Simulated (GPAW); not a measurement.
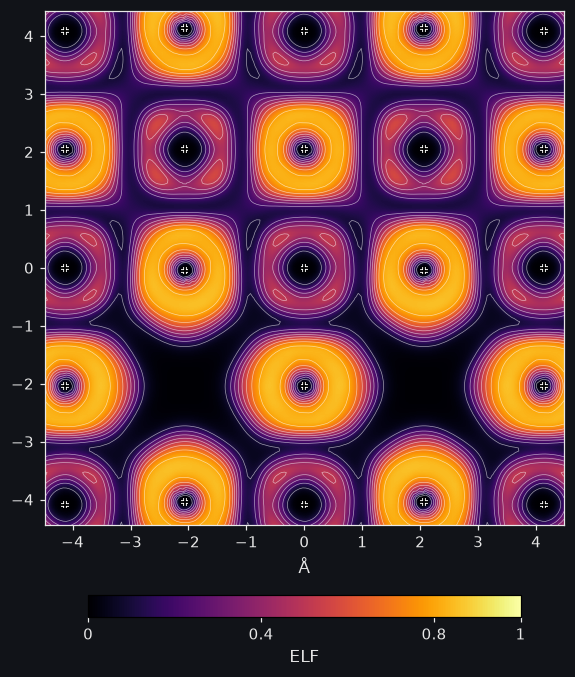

The electron localisation function on a plane through atoms (crosses mark nuclei in the plane).

These are results of Kohn-Sham DFT of a periodic cell, PBEsol, PAW data sets made by gpaw-setup for the functional (GPAW), not measurements.

Candidates:
A. Ti3O4, a = 4.13 Å, b = 4.13 Å, c = 8.18 Å, α = 90.00°, β = 90.00°, γ = 90.00°. Space group I4/mmm; a cell that goes back to a database of computed crystals (as listed there, or changed since), not necessarily the ambient phase; computed pressure about −4 GPa in this cell.
B. Ti, a = 3.28 Å, b = 3.28 Å, c = 3.28 Å, α = 90.00°, β = 90.00°, γ = 90.00°. Space group Im-3m; computed pressure about −7 GPa in this cell.
C. PbO, a = 3.99 Å, b = 3.99 Å, c = 5.01 Å, α = 90.00°, β = 90.00°, γ = 90.00°. Space group P4/nmm; not relaxed (largest force 0.4 eV/Å).

Q: Which candidate gave the map?

A: Candidate A: Ti3O4 on the (100) plane of the conventional cell, which holds Ti and O. Ti–O (2.04 Å): the ELF peaks at about 0.85 in the valence shell of O, 0.6 Å from its nucleus, and is about 0.15 at the midpoint; no shared electron pair shows on this line. Ti–Ti (2.91 Å): the ELF is about 0.15 at the midpoint; no shared electron pair shows on this line.

Timing: 3 timed runs behind this (PBEsol single point) took 20 s to 9.7 min of wall time each, on one thread of various Arm Neoverse and Intel Xeon processors. The hosts were shared with other jobs.
